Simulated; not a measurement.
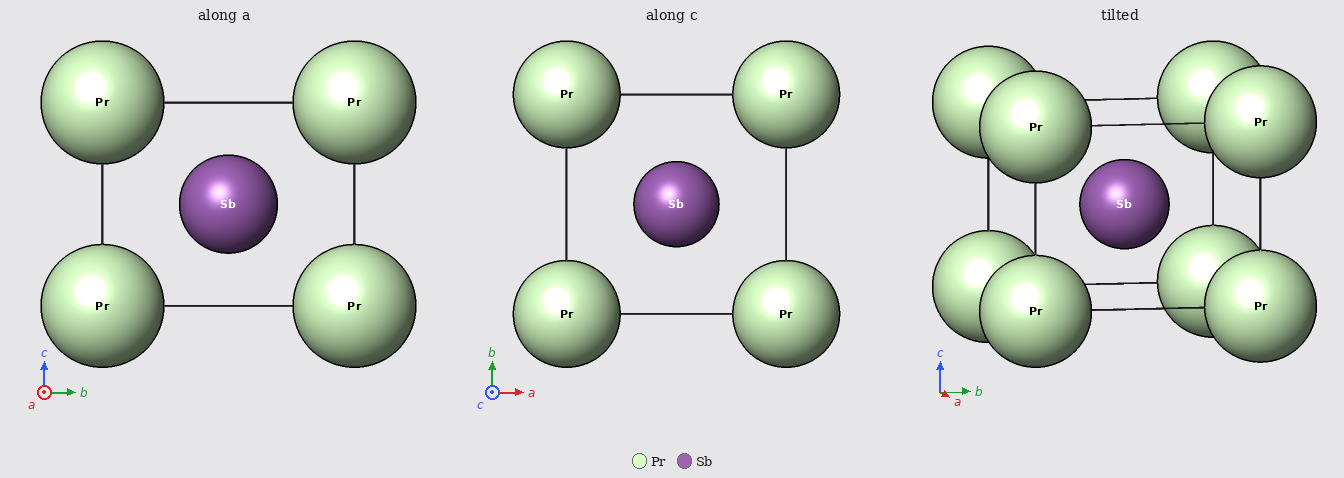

A spheres-only picture of a crystal structure, seen along the a axis, along the c axis and slightly off an axis. One conventional unit cell is framed, with atoms on its boundary repeated.

Describe the crystal.

The material is PrSb. Symmetry: P4/mmm (No. 123), primitive tetragonal lattice. The cell has 2 atoms, namely 1 Pr, 1 Sb. Each Sb has eight Pr and two Sb.

The cell started as a structure as deposited in the Crystallography Open Database. The cell was then strained or its atoms displaced on purpose. It went into a calculation with the program.

At this level of theory the cell isn't at rest (compressed, at 15 GPa), so its distances can differ from those at equilibrium, the more so the softer the solid.

Time and hardware: the run behind this (2 atoms in its input) took 3.2 min of wall time on one thread (processor not recorded). The program was a development build.
